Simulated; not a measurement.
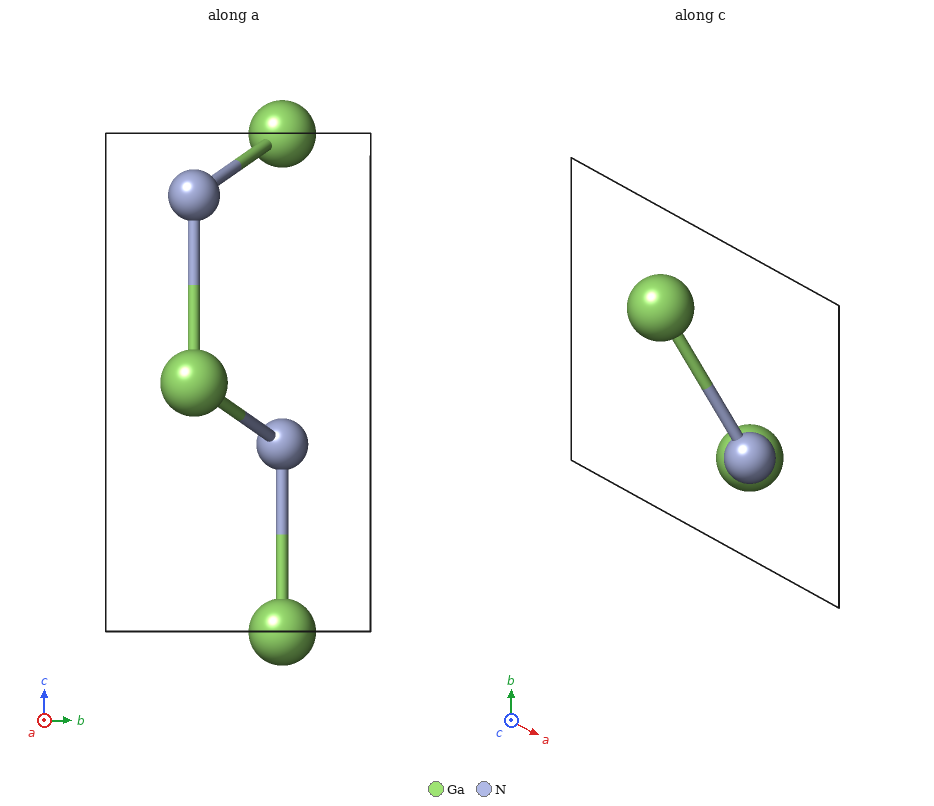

Ball-and-stick representation of a periodic structure, projected along the a axis and along the c axis. The wireframe shows the unit cell.

GaN, a = 3.22 Å, b = 3.18 Å, c = 5.24 Å, α = 90.00°, β = 90.00°, γ = 118.92°.

Run with DFT PBE, scalar-relativistic, plane waves, PAW and these settings: E_cut = 420 eV, k-point mesh 12×12×6, Gaussian smearing of 0.05 eV, no spin polarisation.

> What is the electronic character?

A semiconductor at this level, with a gap of 1.66 eV on the k-mesh (the true edges may lie between mesh points, so the gap can be somewhat smaller).

> Would the cell expand or shrink if it could?

The computed pressure is 0.1 GPa, close to zero. The stress isn't hydrostatic: its largest component is 3.6 GPa in size.

Its origin is a structure as deposited in the Crystallography Open Database. The cell was then strained or its atoms displaced on purpose. It was the input of a calculation with the program.

Time and hardware: the PBE single point behind this (4 atoms in its input) took 12 s of wall time on one thread of Intel Xeon 6975P-C (Granite Rapids), with a peak memory of 0.61 GiB. The host was shared with other jobs. The program was a development build.
